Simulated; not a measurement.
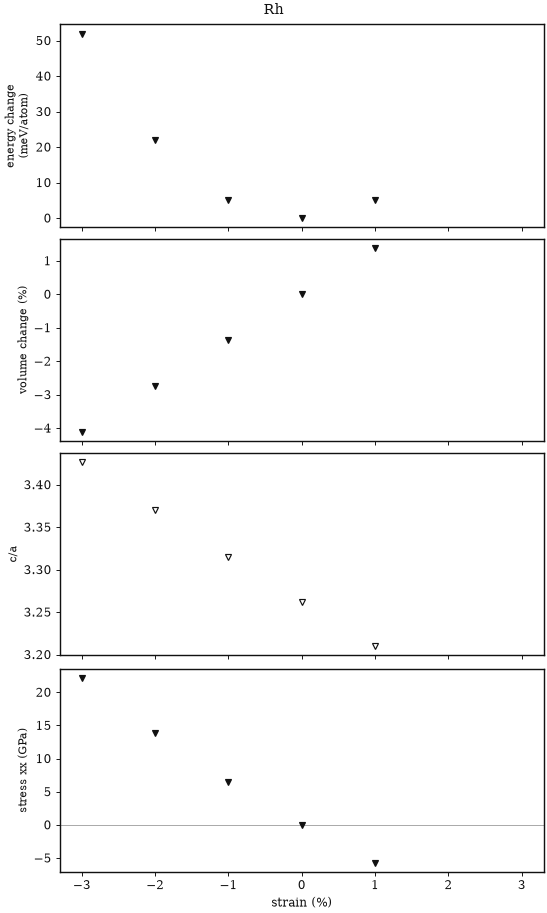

The picture above shows the energy change, volume change, c/a and stress xx against strain for Rh, space group P6_3/mmc (No. 194).

Cell as given: a = 2.675 Å, b = 2.675 Å, c = 8.727 Å, α = 90.00°, β = 90.00°, γ = 120.00°; 4 atoms.

Calculation: energy, stress and cell of a relaxed crystal along a series of strains, atoms and what the cell freedom names relaxed within the symmetry; stress is positive in compression; plane waves with PAW datasets, Γ-centred k mesh; energies extrapolated to zero smearing. Level: PBEsol, no spin polarisation.

wave cutoff 420 eV; k mesh 24×24×6; occupations Gaussian; smearing width 0.1 eV; strain kind biaxial in the ab plane; cell freedom length and tilt of c free.

The stress yy equals the stress xx.

The points at strain 2 % and 3 % are left out of the plot. What values does the calculation give there?

| strain (%) | energy change (meV/atom) | volume change (%) | c/a | stress xx (GPa) |
| --- | --- | --- | --- | --- |
| 2 | 19.26 | 2.75 | 3.1585 | −10.58 |
| 3 | 41.11 | 4.10 | 3.1075 | −14.74 |

Wall times with 4 atoms in the input: PBEsol single point, 16 s; PBEsol cell relaxation (6 runs), 75 to 84 s each. They ran on one thread of Arm Neoverse V2. The times give a sense of scale, and aren't a controlled comparison. The hosts were shared with other jobs. The program was a development build.
